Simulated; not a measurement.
**What a change does: single-point calculation on NiS**

System: NiS (P6₃/mmc, 4 atoms in the cell).
Method of run A: Kohn-Sham DFT of a periodic cell, PBE, SPMS NC, spin-polarised.

The structure derives from an entry of the Crystallography Open Database. Text and figures count atoms from 1; the logs count them from 0 in places.

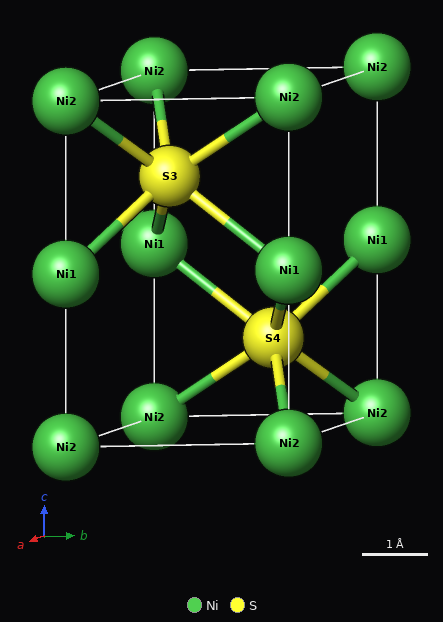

The structure (ball-and-stick view of the cell of the calculation, seen slightly off an axis; atoms are numbered from 1 in the order of the input). Near neighbours in the crystal (not all of them lie inside the picture): Ni has 6 S at 2.43 Å; S has 6 Ni at 2.43 Å.

Input, run A:
```yaml
crystal:
  lattice:
    - [3.4921739168, 0.0, 0.0]
    - [-1.7460869584, 3.0243113264, 0.0]
    - [0.0, 0.0, 5.4447324717]
  atoms:
    - { symbol: Ni, position: [0.0, 0.0, 0.5], spin: 1.0 }
    - { symbol: Ni, position: [0.0, 0.0, 0.0], spin: 1.0 }
    - { symbol: S, position: [0.6666666667, 0.3333333333, 0.75] }
    - { symbol: S, position: [0.3333333333, 0.6666666667, 0.25] }
hamiltonian:
  xc: pbe
  pseudopotentials: { kind: nc, source: spms }
magnetization:
  spin_polarized: true
kpoints:
  mp_grid: { grid: [9, 9, 5] }
scf:
  occupations: { method: fermi_dirac, width: 0.05 }
output:
  forces: true
  stress: true
  eigenvalues: true
  write_density: true
  write_potential: true
  elf: true
  volumetric_format: npy
```

Command:
```bash
dft run input.yaml --threads 2 --pin off --max-ram 5120MiB --backend cpu --events-out ev --progress --plain --runs-dir out
```

Hardware: 2 threads of Arm Neoverse V2, 24 GiB of memory available, shared host.

Output, shortened to warnings, some set-up lines, iterations and results (run A):
```
WARN: the starting moments were not kept: the SCF closed with an absolute magnetisation of 4.9e-6 μB, where they sum to 2 μB in size (2 sites). That is at most 0.1 of that sum. Measured as dr2_m measures the in/out step, that magnetisation stands 7.0e-12 eV from none, at or under the dr2_threshold of 1.0e-7 eV: it is no larger than a step whose dr2_m would equal this threshold. The system may …
Basis set: ecut = 925.187132363592 eV, 3645 PW (Γ), exchange–correlation on 72×72×120 points (8 copies of the dense FFT grid, shifted against one another)
Symmetry: 24 space group operations
k-points: 36 of 405
Initial density: superposition of atomic densities (chi_scale 0.1, normalization cell)
[...]
SCF iter   1: F=—  HF=-9106.128509 eV  |F-HF|=—  |Δ(HF+E_count)|=         —  Δρ=1.08e-1 (↑3.90e-2 ↓1.08e-1)  dr2=8.14e0  dr2_m=1.36e0  M=0.489 μB ∫|m|=0.506 μB  β_m=0.30  …
SCF iter   2: F=—  HF=-9105.030768 eV  |F-HF|=—  |Δ(HF+E_count)|=    1.10e0  Δρ=5.02e-2 (↑3.94e-2 ↓5.02e-2)  dr2=6.46e-1  dr2_m=5.90e-1  M=0.567 μB ∫|m|=0.590 μB  β_m=0.30  …
SCF iter   3: F=—  HF=-9104.976485 eV  |F-HF|=—  |Δ(HF+E_count)|=   5.43e-2  Δρ=3.26e-2 (↑3.10e-2 ↓3.26e-2)  dr2=2.20e-1  dr2_m=3.29e-1  M=0.533 μB ∫|m|=0.554 μB  β_m=0.30  …
SCF iter   4: F=—  HF=-9104.949925 eV  |F-HF|=—  |Δ(HF+E_count)|=   2.66e-2  Δρ=2.04e-2 (↑2.04e-2 ↓1.81e-2)  dr2=3.01e-2  dr2_m=1.88e-1  M=0.490 μB ∫|m|=0.510 μB  β_m=0.30  …
SCF iter   5: F=—  HF=-9104.965161 eV  |F-HF|=—  |Δ(HF+E_count)|=   1.52e-2  Δρ=1.74e-2 (↑1.46e-2 ↓1.74e-2)  dr2=1.41e-2  dr2_m=1.26e-1  M=0.417 μB ∫|m|=0.439 μB  β_m=0.30  …
[... 6 lines ...]
SCF iter  12: F=—  HF=-9105.004550 eV  |F-HF|=—  |Δ(HF+E_count)|=   3.76e-7  Δρ=1.73e-5 (↑1.73e-5 ↓9.75e-6)  dr2=1.37e-7  dr2_m=3.30e-8  M=-0.000 μB ∫|m|=0.000 μB  β_m=0.98  …
SCF iter  13: F=—  HF=-9105.004550 eV  |F-HF|=—  |Δ(HF+E_count)|=   7.10e-8  Δρ=4.96e-6 (↑3.73e-6 ↓4.96e-6)  dr2=2.37e-8  dr2_m=7.50e-10  M=-0.000 μB ∫|m|=0.000 μB  β_m=0.99  …
SCF iter  14: F=—  HF=-9105.004550 eV  |F-HF|=—  |Δ(HF+E_count)|=   1.28e-8  Δρ=1.52e-6 (↑1.52e-6 ↓1.47e-6)  dr2=3.03e-9  dr2_m=3.30e-10  M=0.000 μB ∫|m|=0.000 μB  β_m=0.99  …
SCF iter  15: F=-9105.004550 eV  HF=-9105.004550 eV  |F-HF|=1.78e-10  |Δ(HF+E_count)|=   1.76e-9  Δρ=6.50e-7 (↑6.50e-7 ↓4.47e-7)  dr2=3.88e-10  dr2_m=2.92e-11  M=-0.000 μB …
SCF 1 converged in 15 iterations: F = -9105.004550 eV  dr2 = 3.88e-10
SCF converged after 15 iterations
Magnetization: -0.0000 μB (24.0000 up, 24.0000 down)
Absolute magnetization: 0.0000 μB (∫|ρ↑−ρ↓|)
Spin contamination: 0.0000 ħ² per cell (⟨S²⟩ above its minimum at these occupations)
Per-site moments (μB) at R_I (Å): [(-1.5573336985298197e-7, 1.0034788371099637), (-1.5573336986284162e-7, 1.0034788371099637), (-4.417574084496471e-7, 1.0034788371099637), (-4.4175740841212973e-7, 1.0034788371099637)]
Free energy (F): -9105.004550 eV
Harris-Foulkes:  -9105.004550 eV  (|F-HF|=1.78e-10)
Internal energy: -9104.981284 eV  (E = F + TS)
E sigma→0 (E₀):  -9104.992917 eV
Entropy (-TS):   -0.023266 eV (-5.816 meV/atom)
Fermi energy:    12.596604 eV
--- Per-component energies (eV) ---
  E_band       = -702.692028
  E_kinetic    = 3718.852951
  E_local      = -8601.968770  (includes V_loc(G=0)·N_el)
  E_nonlocal   = -508.660188
  E_hartree    = 2982.579117
  E_xc         = -1192.688609
  E_vxc        = -1276.075985  (∫ρ·V_xc dr)
  E_ewald      = -5503.095785
  E_smearing   = -0.023266  (= −TS)
  E_closure    = -0.000000  (closes the sum)
  Σ components = -9105.004550   (vs F -9105.004550, Δ=0.00e0)
--- Forces (eV/Å), atoms counted from 1 ---
  atom   1  Ni    -0.00000000     0.00000000    -0.00000000
  atom   2  Ni     0.00000000     0.00000000     0.00000000
  atom   3  S      0.00000000     0.00000000    -0.00000000
  atom   4  S     -0.00000000    -0.00000000     0.00000000
  max |Σ_I F_I| component: 3.70e-17 eV/Å
--- Stress (GPa, compression-positive) ---
       -7.153781       0.000000       0.000000
        0.000000      -7.153781       0.000000
       -0.000000       0.000000     -10.624698
  P = ⅓ Tr σ = -8.3108 GPa (-83.108 kbar)
```

The input of run B differs as follows (lines with − go, lines with + come):
```diff
-  xc: pbe
-  pseudopotentials: { kind: nc, source: spms }
+  xc: pbesol
+  pseudopotentials: { kind: paw }
```

What does this change do to the results?

The total energies belong to different models, so their difference says nothing on which is more stable or more accurate. The pressure goes from −8.31 to −14.38 GPa. The functional changes from PBE to PBEsol. The SCF takes 13 iterations against 15. The default cutoff goes from 925.2 to 420 eV with the change. The plane waves at Γ go from 3645 to 1105. On the same kind of shared host run B took about 0.36 times as long.

Output, shortened to warnings, some set-up lines, iterations and results (run B):
```
WARN: the starting moments were not kept: the SCF closed with an absolute magnetisation of 2.7e-6 μB, where they sum to 2 μB in size (2 sites). That is at most 0.1 of that sum. Measured as dr2_m measures the in/out step, that magnetisation stands 5.4e-12 eV from none, at or under the dr2_threshold of 1.0e-7 eV: it is no larger than a step whose dr2_m would equal this threshold. The system may …
Basis set: ecut = 420 eV, 1105 PW (Γ), exchange–correlation on 48×48×80 points (8 copies of the dense FFT grid, shifted against one another)
Symmetry: 24 space group operations
k-points: 36 of 405
Initial density: superposition of atomic densities (chi_scale 0.1, normalization cell)
[...]
SCF iter   1: F=—  HF=-13377.697274 eV  |F-HF|=—  |Δ(HF+E_count)|=         —  Δρ=6.89e-2 (↑4.76e-2 ↓6.89e-2)  dr2=4.20e-1  dr2_m=1.56e0  M=0.710 μB ∫|m|=0.726 μB  β_m=0.30  …
SCF iter   2: F=—  HF=-13378.890701 eV  |F-HF|=—  |Δ(HF+E_count)|=    1.19e0  Δρ=6.73e-2 (↑4.09e-2 ↓6.73e-2)  dr2=5.37e-1  dr2_m=1.41e0  M=0.402 μB ∫|m|=0.434 μB  β_m=0.65  …
SCF iter   3: F=—  HF=-13380.745159 eV  |F-HF|=—  |Δ(HF+E_count)|=    1.85e0  Δρ=2.45e-2 (↑2.05e-2 ↓2.45e-2)  dr2=1.69e-1  dr2_m=2.42e-1  M=0.148 μB ∫|m|=0.175 μB  β_m=0.82  …
SCF iter   4: F=—  HF=-13381.032322 eV  |F-HF|=—  |Δ(HF+E_count)|=   2.87e-1  Δρ=2.56e-2 (↑1.39e-2 ↓2.56e-2)  dr2=6.70e-1  dr2_m=1.90e-2  M=0.045 μB ∫|m|=0.056 μB  β_m=0.64  …
SCF iter   5: F=—  HF=-13380.896607 eV  |F-HF|=—  |Δ(HF+E_count)|=   1.36e-1  Δρ=1.34e-2 (↑7.38e-3 ↓1.34e-2)  dr2=5.09e-2  dr2_m=5.35e-2  M=0.074 μB ∫|m|=0.087 μB  β_m=0.64  …
SCF iter   6: F=—  HF=-13380.893301 eV  |F-HF|=—  |Δ(HF+E_count)|=   3.31e-3  Δρ=5.79e-3 (↑5.79e-3 ↓1.63e-3)  dr2=1.56e-2  dr2_m=3.32e-3  M=0.026 μB ∫|m|=0.031 μB  β_m=0.82  …
SCF iter   7: F=—  HF=-13380.898625 eV  |F-HF|=—  |Δ(HF+E_count)|=   5.32e-3  Δρ=5.57e-4 (↑5.57e-4 ↓3.74e-4)  dr2=5.87e-4  dr2_m=1.67e-5  M=-0.001 μB ∫|m|=0.001 μB  β_m=0.91  …
SCF iter   8: F=—  HF=-13380.898658 eV  |F-HF|=—  |Δ(HF+E_count)|=   3.31e-5  Δρ=5.38e-4 (↑5.38e-4 ↓4.34e-4)  dr2=5.02e-5  dr2_m=1.16e-4  M=-0.004 μB ∫|m|=0.005 μB  β_m=0.95  …
SCF iter   9: F=—  HF=-13380.898668 eV  |F-HF|=—  |Δ(HF+E_count)|=   9.78e-6  Δρ=1.59e-4 (↑1.49e-4 ↓1.59e-4)  dr2=1.29e-6  dr2_m=1.22e-5  M=-0.002 μB ∫|m|=0.002 μB  β_m=0.98  …
SCF iter  10: F=—  HF=-13380.898668 eV  |F-HF|=—  |Δ(HF+E_count)|=   2.91e-7  Δρ=4.80e-5 (↑4.80e-5 ↓2.83e-5)  dr2=2.97e-6  dr2_m=6.71e-8  M=-0.000 μB ∫|m|=0.000 μB  β_m=0.93  …
SCF iter  11: F=—  HF=-13380.898668 eV  |F-HF|=—  |Δ(HF+E_count)|=   1.12e-7  Δρ=7.53e-6 (↑7.53e-6 ↓5.67e-6)  dr2=8.90e-8  dr2_m=8.09e-10  M=-0.000 μB ∫|m|=0.000 μB  β_m=0.97 …
SCF iter  12: F=—  HF=-13380.898668 eV  |F-HF|=—  |Δ(HF+E_count)|=   8.75e-9  Δρ=1.83e-6 (↑1.65e-6 ↓1.83e-6)  dr2=6.25e-9  dr2_m=1.01e-11  M=-0.000 μB ∫|m|=0.000 μB  β_m=0.98 …
SCF iter  13: F=-13380.898668 eV  HF=-13380.898668 eV  |F-HF|=7.48e-10  |Δ(HF+E_count)|=   1.55e-9  Δρ=7.02e-7 (↑6.11e-7 ↓7.02e-7)  dr2=8.21e-10  dr2_m=2.10e-12  M=-0.000 μB …
SCF 1 converged in 13 iterations: F = -13380.898668 eV  dr2 = 8.21e-10
WARN: the starting moments were not kept: the SCF closed with an absolute magnetisation of 2.7e-6 μB, where they sum to 2 μB in size (2 sites). That is at most 0.1 of that sum. Measured as dr2_m measures the in/out step, that magnetisation stands 5.4e-12 eV from none, at or under the dr2_threshold …
SCF converged after 13 iterations
Magnetization: -0.0000 μB (24.0000 up, 24.0000 down)
Absolute magnetization: 0.0000 μB (∫|ρ↑−ρ↓|, with the PAW one-centre terms)
Spin contamination: 0.0000 ħ² per cell (⟨S²⟩ above its minimum at these occupations)
Per-site moments (μB) at R_I (Å): [(-8.844317085250081e-7, 1.0034788371099637), (-8.844317085256296e-7, 1.0034788371099637), (-2.661988314928244e-7, 1.0034788371099637), (-2.66198831424287e-7, 1.0034788371099637)]
Free energy (F): -13380.898668 eV
Harris-Foulkes:  -13380.898668 eV  (|F-HF|=7.48e-10)
Internal energy: -13380.875366 eV  (E = F + TS)
E sigma→0 (E₀):  -13380.887017 eV
Entropy (-TS):   -0.023302 eV (-5.825 meV/atom)
Fermi energy:    11.775515 eV
--- Per-component energies (eV) ---
  E_band       = -739.726052
  E_kinetic    = 774.463200
  E_local      = -9147.947166  (includes V_loc(G=0)·N_el)
  E_nonlocal   = 1344.189412
  E_hartree    = 3877.032264
  E_xc         = -357.480354
  E_vxc        = -388.630690  (∫ρ·V_xc dr)
[...]
```

The two runs side by side:

| quantity | run A | run B |
| --- | --- | --- |
| outcome | converged | converged |
| free energy per atom (eV) | −2276.2511 | −3345.2247 |
| energy per atom, smearing taken to zero (eV) | −2276.2482 | −3345.2218 |
| gap on the mesh (eV) | 0.00 | 0.00 |
| net moment of the cell (μB) | 0.00 | 0.00 |
| absolute moment of the cell (μB) | 0.00 | 0.00 |
| pressure (GPa) | −8.31 | −14.38 |
| largest force (eV/Å) | 0.000 | 0.000 |
| SCF iterations | 15 | 13 |
| irreducible k-points | 36 | 36 |
| plane waves at Γ | 3645 | 1105 |
| wall time (shared host) | 17 s | 6.2 s |

For both runs: Warnings: starting moments were lost or changed. For run A: The cell is under a tension of 8.3 GPa at this level, so it is not at its volume of zero pressure. For run B: The cell is under a tension of 14.4 GPa at this level, so it is not at its volume of zero pressure.
